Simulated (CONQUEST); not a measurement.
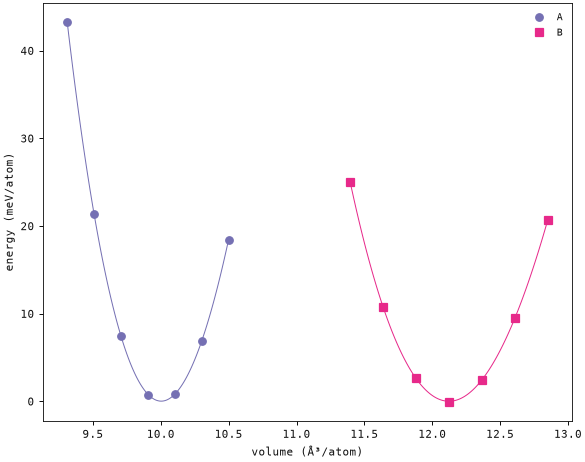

The figure compares two calculations of the energy against volume, each curve from its own zero. The first is for HfB₂, space group P6/mmm (No. 191).

The cell holds 6 atoms.

How it was computed, with CONQUEST 1.3: DFT in numerical atomic orbitals with pseudopotentials, no spin polarisation; energies at scaled volumes of the given cell, shape and fractions fixed, counted from the fit's minimum, third-order Birch-Murnaghan fit. Level: PBE.

- k mesh: 9×8×5
- occupations: Fermi–Dirac
- smearing width: 0.05 eV
- potentials: PseudoDojo NC PBE
- program settings: basis DZP, grid points 32,36,60

In the second, Hf is replaced by Y on all its sites, which gives YB₂ in the same structure.

Q: Which of A and B is the second calculation, and what did the change do?

A: B. The equilibrium volume rises from 10.00 to 12.12 Å³/atom (+21 %) and the bulk modulus falls from 258 to 166 GPa (−36 %).

For both, limits of the calculation: shape and atomic fractions are frozen while scaling, which makes layered, chain and framework solids too stiff.

V0 and the bulk modulus come from third-order Birch–Murnaghan fits.

Timing: of two timed runs behind this (PBE equation of state), the shorter took 19 min of wall time and the longer 38 min, on one thread of Intel Xeon Platinum 8488C (Sapphire Rapids) or Intel Xeon at 2.8 GHz (Skylake/Cascade Lake). The hosts were shared with other jobs, which can slow a run.
